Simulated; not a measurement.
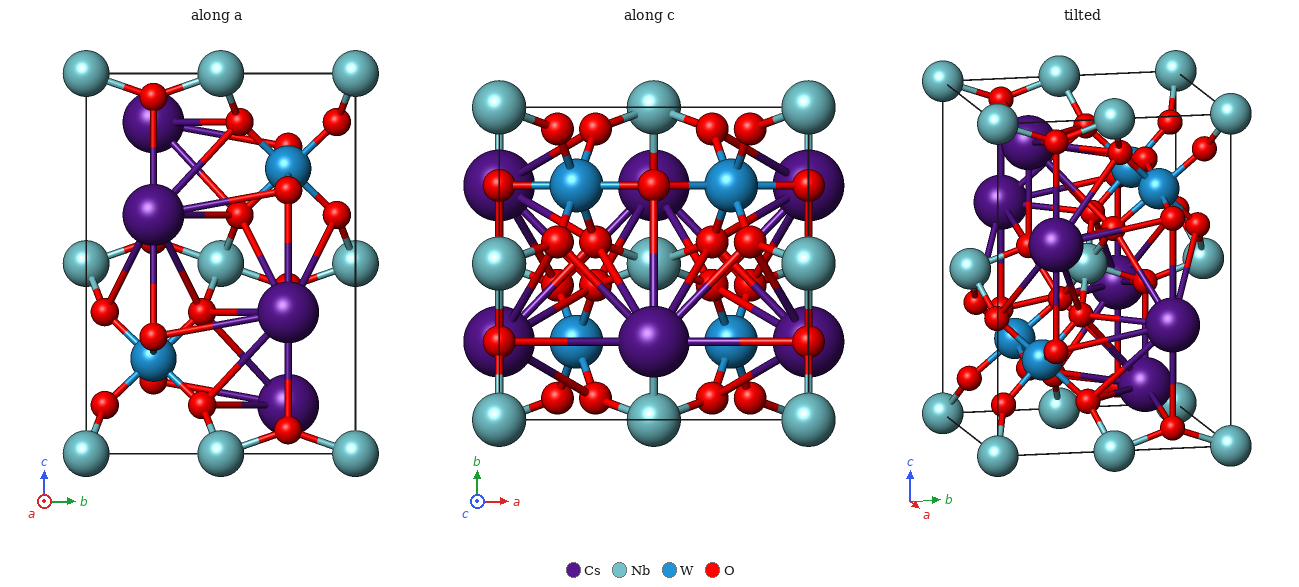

The crystal in a ball-and-stick representation, seen along the a axis, along the c axis and slightly off an axis. The conventional unit cell is drawn as a box.

Edges and angles: a = 7.37 Å, b = 7.45 Å, c = 10.51 Å, α = 90.00°, β = 90.00°, γ = 90.00°.

The composition is CsNbWO6.

### What lattice type does the structure have?

Body-centred orthorhombic.

### Which atoms are bonded to W?

Six O in an octahedral arrangement at about 1.9 Å.

### Describe the connectivity.

The bonds build a three-dimensional framework.

The cell started as a structure listed in the Materials Project. The geometry was optimised with DFT, PBE, plane waves, PAW.

Run time: the PBE relaxation behind this (18 atoms in its input) took 42 s on one NVIDIA H100 GPU, with 4 threads of AMD EPYC 7R13 (Zen 3). The host was shared, and the program was a development build.
